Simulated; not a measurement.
**Energy of Si along an even scaling of the cell**

System: Si (4 atoms in the cell).
Method: DFT PBE, scalar-relativistic, plane waves, PAW, PAW set soft_1, no spin polarisation.

The 6 runs differ only in the geometry, by an even scaling of the cell at fixed fractional positions. The structure derives from a Materials Project entry.

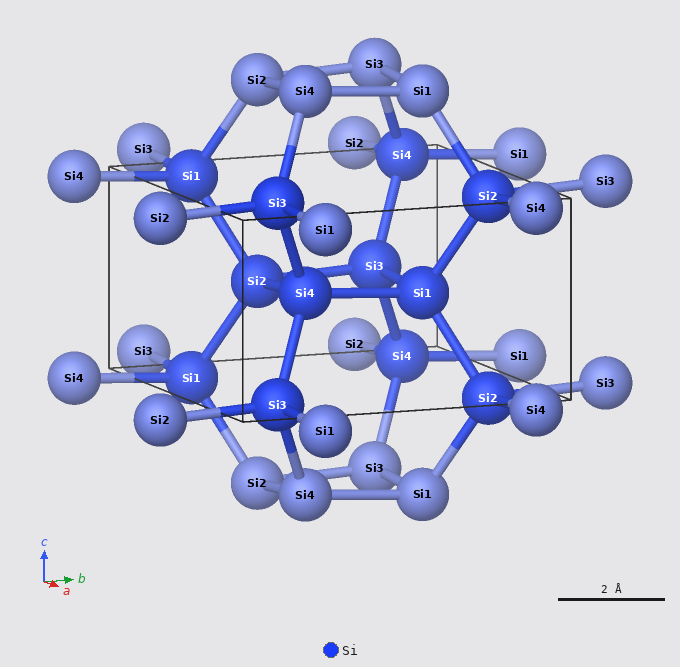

Figure 1. The structure of run 4 (ball-and-stick view of the cell 2 times as large as that of the calculation, set on its symmetry axes, seen slightly off an axis; neighbours outside the cell are drawn fainter; atoms are numbered from 1 in the order of the input).

**Input of run 4**
```yaml
crystal:
  lattice:
    - [-3.3733515583, 3.3733515583, 1.9464404495]
    - [3.3733515583, -3.3733515583, 1.9464404495]
    - [3.3733515583, 3.3733515583, -1.9464404495]
  atoms:
    - { symbol: Si, position: [0.1604279169, 0.1604279169, 0.3572210152] }
    - { symbol: Si, position: [0.8032069017, 0.8032069017, 0.6427789848] }
    - { symbol: Si, position: [0.1967930983, 0.8395720831, 0.0] }
    - { symbol: Si, position: [0.8395720831, 0.1967930983, 0.0] }
basis:
  ecutwfc: 420
kpoints:
  mp_grid: { grid: [10, 10, 10] }
hamiltonian:
  xc: pbe
  pseudopotentials: { kind: paw, paw: { folder: soft_1 } }
scf:
  occupations: { method: gaussian, width: 0.05 }
output:
  forces: true
  stress: true
  eigenvalues: true
```

Command:
```bash
dft run input.yaml --threads 1 --pin off --max-ram 2048MiB --backend cpu --events-out ev --progress --plain --runs-dir out
```

Run 5 differs from it as follows:
```diff
-    - [-3.3733515583, 3.3733515583, 1.9464404495]
-    - [3.3733515583, -3.3733515583, 1.9464404495]
-    - [3.3733515583, 3.3733515583, -1.9464404495]
+    - [-3.4014544573, 3.4014544573, 1.9626559606]
+    - [3.4014544573, -3.4014544573, 1.9626559606]
+    - [3.4014544573, 3.4014544573, -1.9626559606]
```

**Results, with one run withheld**

| run | volume per atom (Å³) | free energy per atom, from the lowest run given (meV) | pressure (GPa) | gap on the mesh (eV) |
| --- | --- | --- | --- | --- |
| 1 | 20.027 | 31.86 | 7.10 | 0.13 |
| 2 | 21.073 | 2.93 | 1.98 | 0.30 |
| 3 | 21.607 | 0.00 | −0.17 | 0.38 |
| 4 | 22.150 | 3.89 | −2.08 | 0.41 |
| 5 | 22.708 | ? | ? | ? |
| 6 | 23.268 | 30.16 | −5.29 | 0.40 |

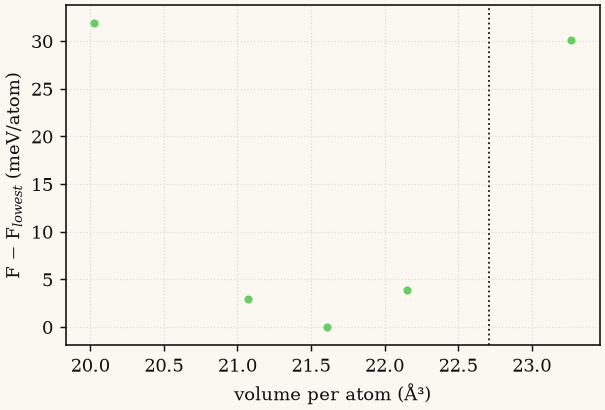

Figure 2. Free energy per atom of the runs given; the dotted line marks run 5.

Estimate the energy of run 5 from the others.

A cubic polynomial in V^(−2/3) (the Birch–Murnaghan form), fitted to the 5 runs given, misses them by under 0.01 meV per atom. With x = V^(−2/3) − 0.12901 Å⁻², it reads F = −0.020538 − 111.86 x + 7.4509e+05 x² + 9.4671e+05 x³ (meV per atom). At run 5 it gives 14.20 meV per atom, and the run itself gives 14.20. The slope of the fit gives a pressure −dF/dV of −3.80 GPa there, and the run prints −3.80 GPa. The fit has its minimum at 21.562 Å³ per atom, where V d²F/dV² gives 82 GPa. Cell shape and fractional positions are held, so this is the stiffness under even scaling; the relaxed bulk modulus wasn't computed. The gap on the mesh lies between 0.13 eV (run 1) and 0.41 eV (run 4); run 5 has 0.41 eV. These are gaps of this functional on this mesh, which can miss the band edges; they aren't the measured gap.

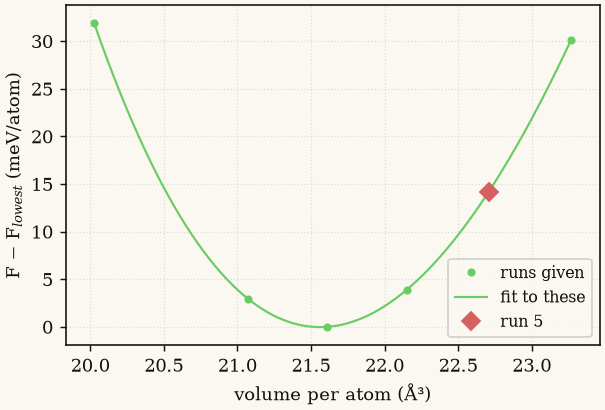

Figure 3. The fit and the withheld run.

**Output, shortened to warnings, some set-up lines, iterations and results (run 5)**
```
Basis set: ecut = 420 eV, 1819 PW (Γ), exchange–correlation on 72×72×72 points (8 copies of the dense FFT grid, shifted against one another)
Symmetry: 8 space group operations
k-points: 102 of 1000 (time reversal used)
Initial density: superposition of atomic densities (chi_scale 0.1, normalization cell)
[...]
SCF iter   1: F=—  HF=-2543.109652 eV  |F-HF|=—  |Δ(HF+E_count)|=         —  Δρ=4.11e-2  dr2=1.54e0  ethr=3.10e-3  ⟨swp⟩=7.1  Hψ=9751  notcnv=0
SCF iter   2: F=—  HF=-2542.804307 eV  |F-HF|=—  |Δ(HF+E_count)|=   3.05e-1  Δρ=1.82e-2  dr2=2.47e-1  ethr=3.10e-3  ⟨swp⟩=3.1  Hψ=3240  notcnv=0
SCF iter   3: F=—  HF=-2542.769017 eV  |F-HF|=—  |Δ(HF+E_count)|=   3.53e-2  Δρ=2.98e-3  dr2=1.50e-2  ethr=1.54e-3  ⟨swp⟩=2.9  Hψ=2106  notcnv=0
SCF iter   4: F=—  HF=-2542.765019 eV  |F-HF|=—  |Δ(HF+E_count)|=   4.00e-3  Δρ=6.01e-4  dr2=2.90e-4  ethr=9.35e-5  ⟨swp⟩=2.2  Hψ=2142  notcnv=0
SCF iter   5: F=—  HF=-2542.765086 eV  |F-HF|=—  |Δ(HF+E_count)|=   6.74e-5  Δρ=8.06e-5  dr2=3.84e-6  ethr=1.81e-6  ⟨swp⟩=2.4  Hψ=2055  notcnv=0
SCF iter   6: F=—  HF=-2542.765150 eV  |F-HF|=—  |Δ(HF+E_count)|=   6.33e-5  Δρ=9.33e-6  dr2=6.94e-8  ethr=6.25e-10  ⟨swp⟩=5.8  Hψ=7924  notcnv=0
SCF iter   7: F=-2542.765150 eV  HF=-2542.765150 eV  |F-HF|=2.39e-9  |Δ(HF+E_count)|=   1.19e-7  Δρ=1.35e-6  dr2=1.43e-9  ethr=4.33e-10  ⟨swp⟩=2.9  Hψ=4789  notcnv=0
SCF 1 converged in 7 iterations: F = -2542.765150 eV  dr2 = 1.43e-9
SCF converged after 7 iterations
Free energy (F): -2542.765150 eV
Harris-Foulkes:  -2542.765150 eV  (|F-HF|=2.39e-9)
Internal energy: -2542.765150 eV  (E = F + TS)
E sigma→0 (E₀):  -2542.765150 eV
Fermi energy:    5.362087 eV
--- Per-component energies (eV) ---
  E_band       = 2.490747
  E_kinetic    = 157.759256
  E_local      = -134.466830  (includes V_loc(G=0)·N_el)
  E_nonlocal   = 89.626955
  E_hartree    = 41.595655
  E_xc         = -223.366296
  E_vxc        = -187.711219  (∫ρ·V_xc dr)
  E_paw        = -2045.721488  (= ΣΔE_a)
  E_vpaw       = -5.908688  (= ΣTr[D̂ρ^β])
  E_aug_tail   = 0.000150  (compensation charges beyond the density's cutoff)
  E_ewald      = -428.192551
  E_smearing   = -0.000000  (= −TS)
  E_closure    = -0.000000  (closes the sum)
  Σ components = -2542.765150   (vs F -2542.765150, Δ=0.00e0)
--- Forces (eV/Å), atoms counted from 1 ---
  atom   1  Si    -0.07139302    -0.07139302     0.18601418
  atom   2  Si     0.07139302     0.07139302     0.18601418
  atom   3  Si     0.07139302    -0.07139302    -0.18601418
  atom   4  Si    -0.07139302     0.07139302    -0.18601418
  max |Σ_I F_I| component: 5.55e-17 eV/Å
--- Stress (GPa, compression-positive) ---
       -3.768143       0.000000       0.000000
        0.000000      -3.768143      -0.000000
        0.000000      -0.000000      -3.850848
  P = ⅓ Tr σ = -3.7957 GPa (-37.957 kbar)
```

Run times: 6 timed runs behind this (PBE single point; inputs of 4 atoms) took 7.3 to 11 s of wall time each (median 9.6 s), on one thread of Intel Xeon Platinum 8488C (Sapphire Rapids). The hosts were shared with other jobs. The program was a development build.
